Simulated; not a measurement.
# SnO₂: what the fields show

Input file:

```
crystal:
  lattice:
    - [-1.9861130355, 1.9861130355, 5.0901677926]
    - [1.9861130355, -1.9861130355, 5.0901677926]
    - [1.9861130355, 1.9861130355, -5.0901677926]
  atoms:
    - { symbol: Sn, position: [0.75, 0.25, 0.5] }
    - { symbol: Sn, position: [0.0, 0.0, 0.0] }
    - { symbol: O, position: [0.7920898864, 0.8078191979, 0.0157293116] }
    - { symbol: O, position: [0.9530024164, 0.4530024164, 0.5] }
    - { symbol: O, position: [0.2030024164, 0.2030024164, 0.0] }
    - { symbol: O, position: [0.5469975836, 0.0469975836, 0.5] }
basis:
  ecutwfc: 420
kpoints:
  mp_grid: { grid: [10, 10, 10] }
hamiltonian:
  xc: lda
scf:
  occupations: { method: gaussian, width: 0.05 }
output:
  forces: true
  stress: true
  eigenvalues: true
  write_density: true
  write_potential: true
  elf: true
  volumetric_format: npy
```

Launched as:

```sh
dft run input.yaml --threads 1 --pin off --max-ram 2560MiB --backend cpu --events-out ev --progress --plain --runs-dir out
```

Below, planes, directions and counts refer to the conventional cell (a = 10.93 Å, b = 3.97 Å, c = 3.97 Å, α = 90.00°, β = 111.32°, γ = 90.00°).

Space group Cm; a structure from a database of computed crystals, not necessarily the ambient phase; changed on purpose from its base cell (atom 3 (O) moved -0.080 A towards its neighbour atom 4 (O) at 2.543 A); not relaxed (largest force 1.8 eV/Å).

These are results of DFT LDA, scalar-relativistic, plane waves, PAW, not measurements.

In a PAW calculation such maps are meaningful between the atoms, not at the nuclei.

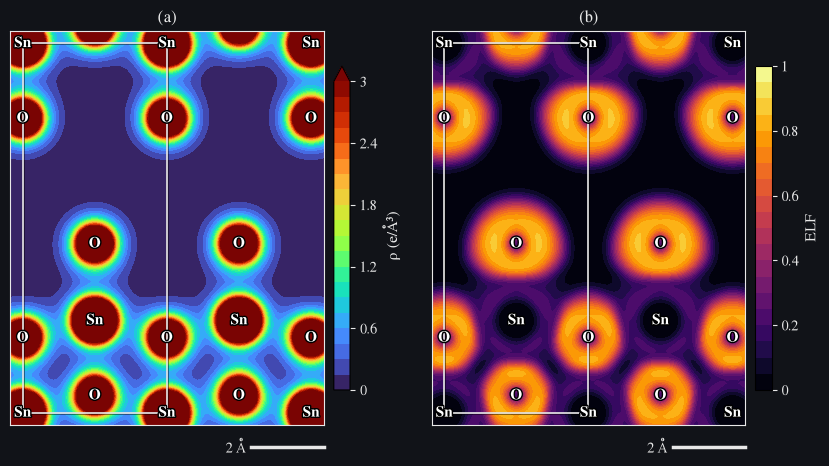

Figure 1. (a) valence charge density (pseudo); (b) electron localisation function on the (101̄) plane of the conventional cell.

### Describe what can be read from this map.

Atoms in the plane: Sn and O. Sn–O (2.04 Å): ρ is about 0.69 e/Å³ halfway; the ELF peaks at about 0.80 in the valence shell of O, 0.6 Å from its nucleus, and is about 0.25 at the midpoint; no localised pair shows between them. Sn–O (2.07 Å): ρ is about 0.67 e/Å³ halfway; the ELF peaks at about 0.80 in the valence shell of O, 0.6 Å from its nucleus, and is about 0.25 at the midpoint (no localised pair shows between them). Between the atoms the lowest density in this plane is 0.01 e/Å³. The ELF also peaks beside O, away from the bonds: lone-pair regions.

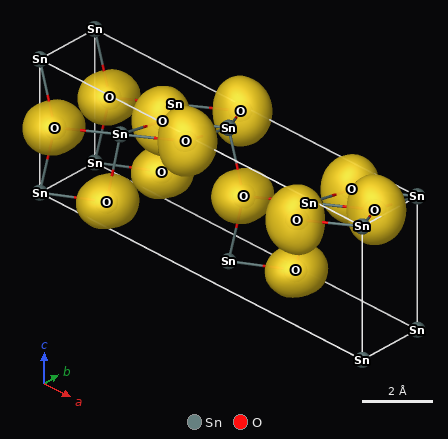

Figure 2. Isosurface of the ELF at 0.65 (yellow), seen slightly off an axis. Only the valence region is drawn (cores and ρ < 0.01 e/Å³ removed). Sticks mark near contacts.

### What do the ELF domains correspond to?

The ELF exceeds this value in eight regions wrapped around O (the valence shell of each), counted in one cell of 12 atoms. Regions shared between cells count once. Profiles from the grid: Sn–O (1.97 Å): the ELF peaks at about 0.80 in the valence shell of O, 0.6 Å from its nucleus, and is about 0.25 at the midpoint: no shared electron pair shows on this line.

### Does the calculation make it a metal, or give it a gap?

It is gapped, with a Kohn–Sham gap of 1.6 eV at the computed k-points (the band edges may lie off the mesh, which would make the gap smaller).

Time and hardware: the LDA single point behind this (6 atoms in its input) took 93 s on one thread of virtual AMD Turin (Zen 5), with a peak memory of 0.77 GiB. The host was shared, so the time is rough. The program was a development build.
